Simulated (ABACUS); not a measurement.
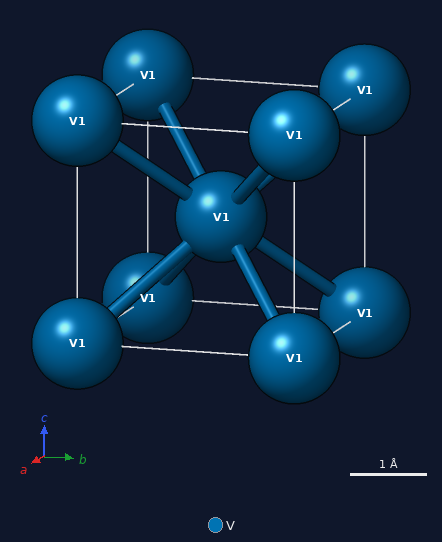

Figure 1. The input geometry (ball-and-stick view of the cell 2 times as large as that of the calculation, set on its symmetry axes, seen slightly off an axis; atoms are numbered from 1 in the order of the input). Near neighbours in the crystal (not all of them lie inside the picture): V has 8 V at 2.62 Å.

**Electronic-structure run of V (part 1 of 2)**

- system: V (1 atom in the cell)
- method: Kohn-Sham DFT of a periodic cell, rPW86PBE, unnamed-code NC PBE, spin-polarised (ABACUS 3.10.1)

The structure derives from an entry of the Crystallography Open Database.

Input file
```
INPUT_PARAMETERS
suffix              V
calculation         scf
basis_type          pw
pseudo_dir          ./
symmetry            1
dft_functional      GGA_X_RPW86+GGA_C_PBE
ecutwfc             84
pseudo_rcut         10
nspin               2
nbands              18
ks_solver           dav
smearing_method     fd
smearing_sigma      0.00367493
scf_thr             1e-08
scf_nmax            100
mixing_type         broyden
mixing_beta         0.4
cal_force           1
cal_stress          1
out_chg             1
kpar                4
```

File STRU
```
ATOMIC_SPECIES
V 50.9415 V.upf

LATTICE_CONSTANT
1.8897261246

LATTICE_VECTORS
-1.5143500000 1.5143500000 1.5143500000
1.5143500000 -1.5143500000 1.5143500000
1.5143500000 1.5143500000 -1.5143500000

ATOMIC_POSITIONS
Cartesian

V
0.0
1
0.0000000000 0.0000000000 0.0000000000 1 1 1 mag 2
```

File KPT
```
K_POINTS
0
Gamma
10 10 10 0 0 0
```

Command:
```bash
OMP_NUM_THREADS=1 mpirun -np 4 abacus > log
```

The program's output
```
ABACUS v3.10.1

               Atomic-orbital Based Ab-initio Computation at UStc

 ------------------------------------------------------------------------------------

 READING GENERAL INFORMATION
                           global_out_dir = OUT.V/
                           global_in_card = INPUT
                               pseudo_dir = ./
                              orbital_dir =
                                    DSIZE = 4
                                    GSIZE = 1

 READING UNITCELL INFORMATION
                                    ntype = 1
                  lattice constant (Bohr) = 1.88973
              lattice constant (Angstrom) = 1

 READING ATOM TYPE 1
                               atom label = V
                      L=0, number of zeta = 1
                      L=1, number of zeta = 1
                      L=2, number of zeta = 1
             number of atom for this type = 1
               magnetization of element 1 = 2

                        TOTAL ATOM NUMBER = 1
CARTESIAN COORDINATES ( UNIT =       1.889726124600 Bohr ).
    atom                   x                   y                   z     mag                  vx                  vy                  vz
tauc_V1            0.0000000000        0.0000000000        0.0000000000  2.0000        0.0000000000        0.0000000000        0.0000000000

                          Volume (Bohr^3) = 93.7423
                             Volume (A^3) = 13.8912

 Lattice vectors: (Cartesian coordinate: in unit of a_0)
             -1.51435            +1.51435            +1.51435
             +1.51435            -1.51435            +1.51435
             +1.51435            +1.51435            -1.51435
 Reciprocal vectors: (Cartesian coordinate: in unit of 2 pi/a_0)
                   +0           +0.330175           +0.330175
            +0.330175                  +0           +0.330175
            +0.330175           +0.330175                  +0
 The esolver type has been set to : ksdft_pw

                PAO radial cut off (Bohr) = 10

 Read in pseudopotential file is V.upf
                     pseudopotential type = NC
          exchange-correlation functional = PBE
                 nonlocal core correction = 1
                        valence electrons = 13
                                     lmax = 2
                           number of zeta = 4
                     number of projectors = 6
                           L of projector = 0
                           L of projector = 0
                           L of projector = 1
                           L of projector = 1
                           L of projector = 2
                           L of projector = 2
 XC functional updated to : GGA_X_RPW86+GGA_C_PBE
          exchange-correlation functional = GGA_X_RPW86+GGA_C_PBE
     initial pseudo atomic orbital number = 10
 The readin total magnetization is 2

 SETUP THE ELECTRONS NUMBER
             electron number of element V = 13
       total electron number of element V = 13
            AUTOSET number of electrons:  = 13
                           occupied bands = 7
                                   NBANDS = 18
                                   NLOCAL = 9

%%%%%%%%%%%%%%%%%%%%%%%%%%%%%%%%%%%%%%%%%%%%%%%%%%%%%%%%%%%%%%%%%%%%%%%%%%%%%%%%%%%%%%%%%%%%%%%%%%%%%%%%%%
 Warning: the number of valence electrons in pseudopotential > 5 for V: [Ar] 3d3 4s2
 Pseudopotentials with additional electrons can yield (more) accurate outcomes, but may be less efficient.
 If you're confident that your chosen pseudopotential is appropriate, you can safely ignore this warning.
%%%%%%%%%%%%%%%%%%%%%%%%%%%%%%%%%%%%%%%%%%%%%%%%%%%%%%%%%%%%%%%%%%%%%%%%%%%%%%%%%%%%%%%%%%%%%%%%%%%%%%%%%%

 SETUP THE PLANE WAVE BASIS
 energy cutoff for charge/potential (unit:Ry) = 336
            fft grid for charge/potential = [ 30, 30, 30 ]
                        fft grid division = [ 1, 1, 1 ]
        big fft grid for charge/potential = [ 30, 30, 30 ]
                                     nbxx = 27000
                                     nrxx = 27000

 SETUP PLANE WAVES FOR CHARGE/POTENTIAL
                    number of plane waves = 9861
                         number of sticks = 623

 PARALLEL PW FOR CHARGE/POTENTIAL
     PROC   COLUMNS(POT)             PW
        1            623           9861
 --------------- sum -------------------
        1            623           9861
                            number of |g| = 130
                                  max |g| = 30.3063
                                  min |g| = 0

----------- Double Check Mixing Parameters Begin ------------
mixing_type: broyden
mixing_beta: 0.4
mixing_gg0: 1
mixing_gg0_min: 0.1
mixing_beta_mag: 1.6
mixing_gg0_mag: 0
mixing_ndim: 8
----------- Double Check Mixing Parameters End ------------

 LATTICE VECTORS: (CARTESIAN COORDINATE: IN UNIT OF A0)
             -1.51435            +1.51435            +1.51435
             +1.51435            -1.51435            +1.51435
             +1.51435            +1.51435            -1.51435
                       right hand lattice = 1
                                   NORM_A = 2.62293
                                   NORM_B = 2.62293
                                   NORM_C = 2.62293
                           ALPHA (DEGREE) = 109.471
                           BETA  (DEGREE) = 109.471
                           GAMMA (DEGREE) = 109.471

 The lattice vectors have been changed (STRU_SIMPLE.cif)

(for optimal symmetric configuration:)
                             BRAVAIS TYPE = 2
                     BRAVAIS LATTICE NAME = 02. Cubic I (body-centered)
                                    ibrav = 2
                                    IBRAV = 2
                                  BRAVAIS = BODY CENTERED CUBIC
                       LATTICE CONSTANT A = 3.0287
Original cell was already a primitive cell.
                        ROTATION MATRICES = 48
              PURE POINT GROUP OPERATIONS = 48
                   SPACE GROUP OPERATIONS = 48
                              POINT GROUP = O_h
               POINT GROUP IN SPACE GROUP = O_h

 SETUP K-POINTS
                                    nspin = 2
                   Input type of k points = Monkhorst-Pack(Gamma)
                                   nkstot = 1000
                       right hand lattice = 1
(for reciprocal lattice: )
                             BRAVAIS TYPE = 3
                     BRAVAIS LATTICE NAME = 03. Cubic F (face-centered)
                                    ibrav = 3
                       right hand lattice = 1
(for k-lattice: )
                             BRAVAIS TYPE = 3
                     BRAVAIS LATTICE NAME = 03. Cubic F (face-centered)
                                    ibrav = 3
                       right hand lattice = 1
                        ROTATION MATRICES = 48
                               nkstot_ibz = 47
K-POINTS REDUCTION ACCORDING TO SYMMETRY
     IBZ    DIRECT_X    DIRECT_Y    DIRECT_Z  WEIGHT  ibz2bz
       1  0.00000000  0.00000000  0.00000000  0.0010       0
       2 -0.10000000  0.10000000  0.00000000  0.0120       1
       3 -0.20000000  0.20000000  0.00000000  0.0120       2
       4 -0.30000000  0.30000000  0.00000000  0.0120       3
       5 -0.40000000  0.40000000  0.00000000  0.0120       4
       6  0.50000000  0.50000000  0.00000000  0.0060       5
       7  0.10000000  0.10000000 -0.20000000  0.0240      11
       8 -0.10000000 -0.20000000  0.30000000  0.0480      12
       9 -0.40000000  0.30000000  0.10000000  0.0480      13
      10  0.50000000  0.40000000  0.10000000  0.0480      14
      11 -0.20000000 -0.20000000  0.40000000  0.0240      22
      12  0.50000000  0.30000000  0.20000000  0.0480      23
      13  0.40000000  0.40000000  0.20000000  0.0240      24
      14  0.40000000  0.30000000  0.30000000  0.0240      33
      15 -0.10000000 -0.10000000  0.30000000  0.0080     111
      16 -0.10000000 -0.20000000  0.40000000  0.0240     112
      17  0.50000000  0.30000000  0.10000000  0.0240     113
      18  0.40000000  0.40000000  0.10000000  0.0120     114
      19 -0.10000000  0.10000000  0.10000000  0.0060     119
      20  0.50000000  0.20000000  0.20000000  0.0240     122
      21  0.40000000  0.30000000  0.20000000  0.0480     123
      22 -0.20000000  0.20000000  0.10000000  0.0240     128
      23  0.30000000  0.30000000  0.30000000  0.0080     133
      24 -0.30000000  0.30000000  0.10000000  0.0240     137
      25 -0.30000000  0.20000000  0.20000000  0.0240     138
      26 -0.40000000  0.40000000  0.10000000  0.0240     146
      27 -0.40000000  0.30000000  0.20000000  0.0480     147
      28  0.50000000  0.50000000  0.10000000  0.0120     155
      29  0.50000000  0.40000000  0.20000000  0.0480     156
      30  0.50000000  0.30000000  0.30000000  0.0240     157
[... 17 further k points ...]

                               nkstot now = 47
[... K-POINTS DIRECT COORDINATES: 47 rows ...]

           k-point number in this process = 12
       minimum distributed K point number = 11
[... stars of the k points ...]
                             nks(nspin=2) = 24
                          nkstot(nspin=2) = 94

[... K-POINTS CARTESIAN COORDINATES: 24 rows ...]

[... K-POINTS DIRECT COORDINATES: 24 rows ...]

 SETUP PLANE WAVES FOR WAVE FUNCTIONS
     energy cutoff for wavefunc (unit:Ry) = 84
              fft grid for wave functions = [ 30, 30, 30 ]
                    number of plane waves = 1865
                         number of sticks = 205

 PARALLEL PW FOR WAVE FUNCTIONS
     PROC   COLUMNS(POT)             PW
        1            205           1865
 --------------- sum -------------------
        1            205           1865

 SETUP NONLOCAL PSEUDOPOTENTIALS IN PLANE WAVE BASIS
 V non-local projectors:
 projector 1 L=0
 projector 2 L=0
 projector 3 L=1
 projector 4 L=1
 projector 5 L=2
 projector 6 L=2
      TOTAL NUMBER OF NONLOCAL PROJECTORS = 18

 Init Non-Local PseudoPotential table :
 Init Non-Local-Pseudopotential done.

                                     npwx = 1232

 Make real space PAO into reciprocal space.
       max mesh points in Pseudopotential = 1001
     dq(describe PAO in reciprocal space) = 0.01
                                    max q = 1104

 number of pseudo atomic orbitals for V is 4
WARNING: norm of atomic wavefunction # 3 of atomic type V is 0.999996, renormalized
WARNING: norm of atomic wavefunction # 4 of atomic type V is 0.999746, renormalized

 -------------------------------------------
 SELF-CONSISTENT
 -------------------------------------------
                                 init_chg = atomic

 PW ALGORITHM --------------- ION=   1  ELEC=   1--------------------------------
 Notice: Threshold on eigenvalues was too large.
 hsover_error=0.13 > DRHO=0.0806091
 Origin diag ethr = 0.01
 New diag ethr = 0.00062007
          total magnetism (Bohr mag/cell) = 0.868514
       absolute magnetism (Bohr mag/cell) = 0.868525
                        nelec for spin up = 6.93426
                      nelec for spin down = 6.06574

 Density error is 0.0806519727152
                          Error Threshold = 0.000620069841982
----------------------------------------------------------
     Energy           Rydberg                 eV
----------------------------------------------------------
 E_KohnSham     -153.7704521438      -2092.1543331918
 E_Harris       -155.6120534349      -2117.2106041957
 E_Fermi        1.2560587212         17.0895556309
----------------------------------------------------------

 PW ALGORITHM --------------- ION=   1  ELEC=   2--------------------------------
          total magnetism (Bohr mag/cell) = 0.199884755091
       absolute magnetism (Bohr mag/cell) = 0.228798299616
                        nelec for spin up = 6.59994237755
                      nelec for spin down = 6.40005762245

 Density error is 0.00368657454606
                          Error Threshold = 0.000620399790117
----------------------------------------------------------
     Energy           Rydberg                 eV
----------------------------------------------------------
 E_KohnSham     -153.7934794744      -2092.4676360985
 E_Harris       -154.0521212167      -2095.9866375335
 E_Fermi        1.1951320448         16.2606056716
----------------------------------------------------------

 PW ALGORITHM --------------- ION=   1  ELEC=   3--------------------------------
          total magnetism (Bohr mag/cell) = 0.134907990816
       absolute magnetism (Bohr mag/cell) = 0.135027480711
                        nelec for spin up = 6.56745399541
                      nelec for spin down = 6.43254600459

 Density error is 0.000852697492542
                          Error Threshold = 2.8358265739e-05
----------------------------------------------------------
     Energy           Rydberg                 eV
----------------------------------------------------------
 E_KohnSham     -153.7947647434      -2092.4851230800
 E_Harris       -153.8565443076      -2093.3256771734
 E_Fermi        1.1901940593         16.1934209318
```
